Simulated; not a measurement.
**Run report: GaSb, single-point calculation**

System: GaSb (2 atoms in the cell).
Method: DFT r2SCAN, scalar-relativistic, plane waves, PAW, no spin polarisation.

The structure derives from an entry of the Crystallography Open Database. It belongs to a series of runs on one base structure; here: strain -0.1000 x Voigt [1, 0, 0, 0, 0, 0], atoms carried along.

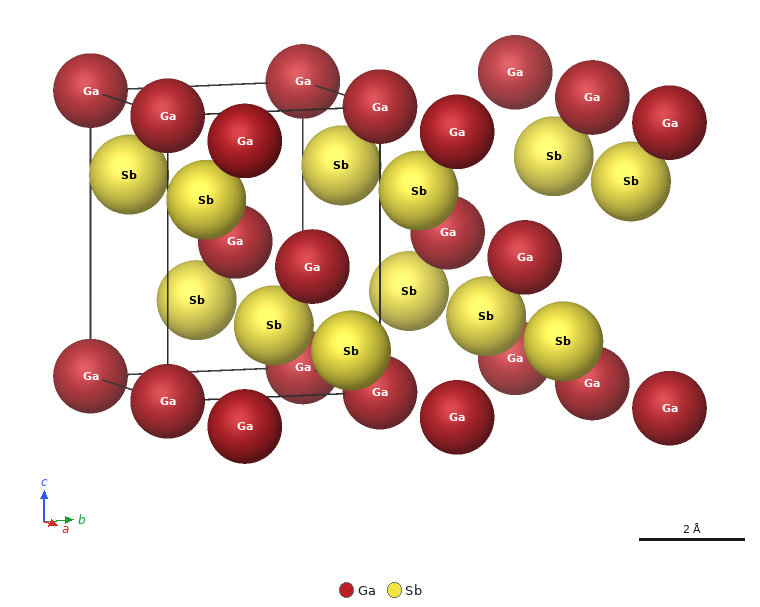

The structure (spheres-only view of the cell 2 times as large as that of the calculation, set on its symmetry axes, repeated 2 × 2 × 1, seen slightly off an axis). An atom can appear more than once, as a periodic image.

## Key numbers

```tsv
quantity	value
outcome	converged
space group (tolerance 0.01 Å)	I-4m2 (119)
electrons treated	28
free energy	−10289.6962 eV
Fermi energy	9.186 eV
gap on the k-point mesh	none (metallic)
pressure	6.95 GPa
largest force (length of the vector)	under 0.001 eV/Å
hardware	1 thread of Intel Xeon (Granite Rapids), 32 GiB of memory available, shared host
wall time	13 s
peak memory	0.61 GiB
```

## Notes

The cell is under a pressure of 7.0 GPa at this level, so it is not at its volume of zero pressure.

## Input file
```yaml
crystal:
  lattice:
    - [0.0, 3.0661484739, 3.0661484739]
    - [2.7595336265, 0.0, 3.0661484739]
    - [2.7595336265, 3.0661484739, 0.0]
  atoms:
    - { symbol: Ga, position: [0.0, 0.0, 0.0] }
    - { symbol: Sb, position: [0.75, 0.75, 0.75] }
basis:
  ecutwfc: 500
kpoints:
  mp_grid: { grid: [10, 10, 10] }
hamiltonian:
  xc: r2scan
scf:
  occupations: { method: gaussian, width: 0.05 }
output:
  forces: true
  stress: true
  eigenvalues: true
  write_density: true
  write_potential: true
  elf: true
  volumetric_format: npy
```

Run as:
```bash
dft run input.yaml --threads 1 --pin off --max-ram 2560MiB --backend cpu --events-out ev --progress --plain --runs-dir out
```

## Output
```
Engine: dft, x86_64-unknown-linux-gnu
Pseudopotentials: kind: paw
Pseudopotential: Ga, paw, valence charge 13, recommended cutoff 500 eV (meta_gga), Ga.paw
Pseudopotential: Sb, paw, valence charge 15, recommended cutoff 500 eV (meta_gga), Sb.paw
Functional definition: r2SCAN
  parameter k0 = 0.174
  parameter k1 = 0.065
  parameter a1 = 4.9479
  exchange = r2scan_x(k0 = k0, k1 = k1, a1 = a1)
  correlation = r2scan_c
Crystal: 2 atoms, lattice volume = 51.886 Å³
Basis set: ecut = 500 eV, 1339 PW (Γ), exchange–correlation on 128×128×128 points (64 copies of the dense FFT grid, shifted against one another)
Bands: 18, of which v1, the nominal top of the filled ones, is band 14 counted from 1 (13 counted from 0)
Symmetry: 8 space group operations
Space group: I-4m2 (ITA 119), of the structure as read, at distance tolerance 3.7e-5 Å
k-points: 102 of 1000 (time reversal used)
Non-local potential: Ga, projectors of the file, l = 0: 2, l = 1: 2, l = 2: 3, l = 3: 1
Non-local potential: Sb, projectors of the file, l = 0: 2, l = 1: 2, l = 2: 2, l = 3: 2
PAW form: soft (Blöchl's): semilocal exchange-correlation on the pseudo side does not see the compensation charge
PAW frozen core: Ga, regenerated for the run's functional (the file was generated under x = pbe(κ = 0.804, μ = 0.2195149727645171), c = pbe(β = 0.06672455060314922))
PAW frozen core: Sb, regenerated for the run's functional (the file was generated under x = pbe(κ = 0.804, μ = 0.2195149727645171), c = pbe(β = 0.06672455060314922))
PAW one-centre angular grid: Ga, 590 points (default); XC on 160 Gauss nodes
PAW one-centre angular grid: Sb, 590 points (default); XC on 160 Gauss nodes
Initial density: superposition of atomic densities (neutral atoms: chi_scale 0, normalization atom), corrected by the library's trained network
Initial wavefunctions: pseudopotential atomic-orbital guess
Functional: x = r2scan, c = r2scan; τ floored in thin density (d = 2e-4 eV/Å³)
SCF iter   1: F=—  HF=-10289.683137 eV  |F-HF|=—  |Δ(HF+E_count)|=         —  Δρ=8.02e-3  dr2=1.44e-2  dr2_τ=4.65e-3  ethr=1.77e-3  ⟨swp⟩=6.0  Hψ=9571  notcnv=0
preconditioner: auto → none  [insulator: Δε(μ)=0.236 eV  Ē_g=15.818 eV  σ=0.050 eV  W_gap=0.50  n_scr=14 (ndim 8)  ℏωp=21.9 eV  f_vac=0.054  D(μ)=0.05/eV (n_scr^D=0)  ε∞_Penn≈2.9]
SCF iter   2: F=—  HF=-10289.696757 eV  |F-HF|=—  |Δ(HF+E_count)|=   1.36e-2  Δρ=1.87e-3  dr2=1.65e-3  dr2_τ=4.32e-5  ethr=5.14e-5  ⟨swp⟩=2.1  Hψ=3986  notcnv=0
SCF iter   3: F=—  HF=-10289.695989 eV  |F-HF|=—  |Δ(HF+E_count)|=   7.68e-4  Δρ=1.59e-3  dr2=4.08e-4  dr2_τ=6.50e-6  ethr=5.89e-6  ⟨swp⟩=2.0  Hψ=3009  notcnv=0
SCF iter   4: F=—  HF=-10289.696236 eV  |F-HF|=—  |Δ(HF+E_count)|=   2.47e-4  Δρ=2.67e-4  dr2=1.76e-5  dr2_τ=9.64e-7  ethr=1.46e-6  ⟨swp⟩=3.0  Hψ=3421  notcnv=0
SCF iter   5: F=—  HF=-10289.696231 eV  |F-HF|=—  |Δ(HF+E_count)|=   4.53e-6  Δρ=5.79e-5  dr2=1.75e-6  dr2_τ=3.08e-8  ethr=6.30e-8  ⟨swp⟩=2.0  Hψ=3263  notcnv=0
SCF iter   6: F=—  HF=-10289.696230 eV  |F-HF|=—  |Δ(HF+E_count)|=   6.05e-7  Δρ=2.05e-5  dr2=1.59e-7  dr2_τ=2.22e-9  ethr=6.23e-9  ⟨swp⟩=2.9  Hψ=3350  notcnv=0
SCF iter   7: F=-10289.696230 eV  HF=-10289.696230 eV  |F-HF|=6.62e-10  |Δ(HF+E_count)|=   3.93e-8  Δρ=3.44e-6  dr2=4.64e-9  dr2_τ=9.55e-11  ethr=3.57e-10  ⟨swp⟩=9.5  Hψ=13685  notcnv=0
SCF 1 converged in 7 iterations: F = -10289.696230 eV  dr2 = 4.64e-9
  greatest PAW one-centre occupation: 0.993 electrons in one spin orbital (limit 2), on the Sb atom at site 1 (counted from 0), in its partial waves of l = 2
```

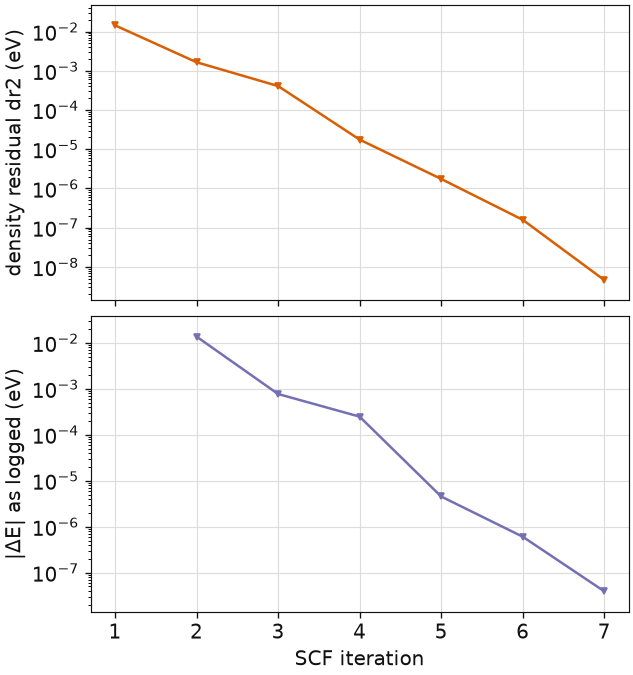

Convergence of the self-consistent field: density residual dr2 and size of the energy change against the SCF iteration. The residual falls at every step.

```
SCF converged after 7 iterations
Free energy (F): -10289.696230 eV
Harris-Foulkes:  -10289.696230 eV  (|F-HF|=6.62e-10)
Internal energy: -10289.696172 eV  (E = F + TS)
E sigma→0 (E₀):  -10289.696201 eV
Entropy (-TS):   -0.000058 eV (-0.029 meV/atom)
Fermi energy:    9.186497 eV
--- Per-component energies (eV) ---
  E_band       = -248.154423
  E_kinetic    = 324.318354
  E_local      = -3775.167765  (includes V_loc(G=0)·N_el)
  E_nonlocal   = 790.326992
  E_hartree    = 1749.258277
  E_xc         = -190.775908
  E_vxc        = -163.767863  (∫ρ·V_xc dr)
  E_paw        = -6606.167439  (= ΣΔE_a)
  E_vpaw       = -932.503829  (= ΣTr[D̂ρ^β])
  E_aug_tail   = -0.000043  (compensation charges beyond the density's cutoff)
  E_vtau       = 10.125353  (kinetic-family band-sum trace: ∫τ·v_τ [+ j·A + Jᵃ·Aᵃ] dr)
  E_ewald      = -2581.341608
  E_core_change = -0.147033  (= ΣΔE_core)
  E_smearing   = -0.000058  (= −TS)
  E_closure    = 0.000000  (closes the sum)
  Σ components = -10289.696230   (vs F -10289.696230, Δ=0.00e0)
--- Forces (eV/Å), atoms counted from 1 ---
  atom   1  Ga     0.00000000     0.00000000    -0.00000000
  atom   2  Sb     0.00000000     0.00000000     0.00000000
  max |Σ_I F_I| component: 5.20e-17 eV/Å
--- Stress (GPa, compression-positive) ---
        9.643685       0.000000       0.000000
        0.000000       5.604290      -0.000000
        0.000000      -0.000000       5.604290
  P = ⅓ Tr σ = 6.9508 GPa (69.508 kbar)
--- Band table (eV; the first three rows and the last of 102) ---
  k-point 0: bands = ["-20.8001", "-20.7937", "-20.7937", "-20.7655", "-20.7579", "-6.8140", "-6.8140", "-6.8003", "-6.7441", "-6.7317", "-3.7783", "8.6741", "8.6741", "9.2701", "10.0427", "11.6738", "12.0187", "12.0187"]
  k-point 1: bands = ["-20.8000", "-20.7933", "-20.7931", "-20.7652", "-20.7579", "-6.8166", "-6.8121", "-6.8006", "-6.7444", "-6.7317", "-3.6558", "7.3897", "8.4372", "8.9201", "10.6060", "11.9271", "12.2751", "12.6587"]
  k-point 2: bands = ["-20.7997", "-20.7922", "-20.7916", "-20.7643", "-20.7581", "-6.8268", "-6.8075", "-6.7978", "-6.7451", "-6.7315", "-3.2979", "5.4867", "7.9519", "8.5426", "10.3560", "12.5919", "12.6660", "14.2452"]
  k-point 101: bands = ["-20.7943", "-20.7928", "-20.7866", "-20.7639", "-20.7567", "-6.8677", "-6.7774", "-6.7756", "-6.7465", "-6.7370", "-0.8111", "1.4155", "5.0475", "5.2054", "13.2434", "13.3869", "15.8413", "15.9626"]
```

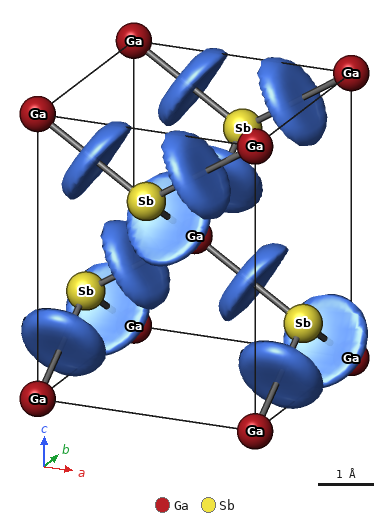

Isosurface of the electron localisation function at 0.6 (blue), seen at an oblique angle. Only the valence region is drawn (cores and ρ < 0.01 e/Å³ removed). Sticks mark near contacts. The outline is the cell set on symmetry axes. Along the contacts the grid gives the following. Ga–Sb (2.57 Å): the ELF peaks at about 0.70 between the atoms. The plotted fields are those of the smooth pseudo-waves, so they aren't physical inside the PAW spheres.

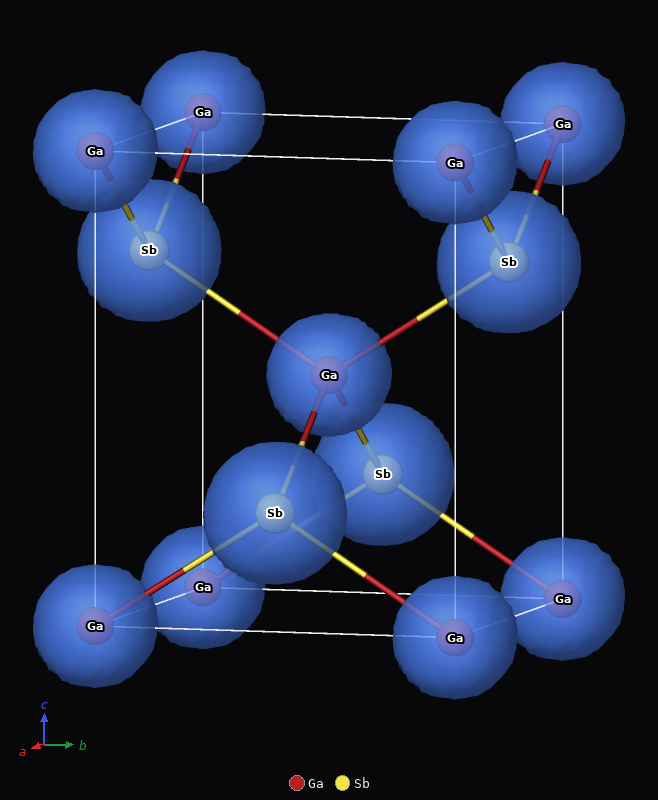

Isosurface of the valence electron density at 1 e/Å³ (blue), seen slightly off an axis. Sticks mark near contacts. The outline is the cell set on symmetry axes. At this value the density breaks into separate islands; it holds about 65 % of the electrons treated as valence (semicore included). It is pinched off along the Ga–Sb (2.57 Å) contacts. On the grid the lowest density along these lines, outside the cores, is 0.46 e/Å³ (Ga–Sb, 2.57 Å).
